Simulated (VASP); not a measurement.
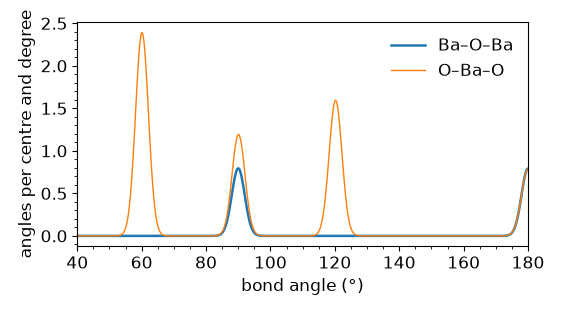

Bond-angle distributions computed from the structure of Ba₂TiO₄; each angle is a Gaussian of σ = 2.0°. Bonds counted: Ba–O up to 3.43 Å. Basis of the simulation: a cell listed in the Materials Project, as set up for an electronic-structure calculation.

**Where do the angles cluster?**

Ba–O–Ba: 90° (4 per centre); 180° (2 per centre)
O–Ba–O: 60° (12 per centre); 90° (6 per centre); 120° (8 per centre); 180° (2 per centre)

The structure has space group P4/mmm (No. 123); other forms of this composition would give other results.

Run time: the PBE single point behind this (7 atoms in its input) took 2.6 min of wall time on one MPI rank of Intel Xeon Platinum 8259CL (Skylake/Cascade Lake). The host was shared with other jobs.
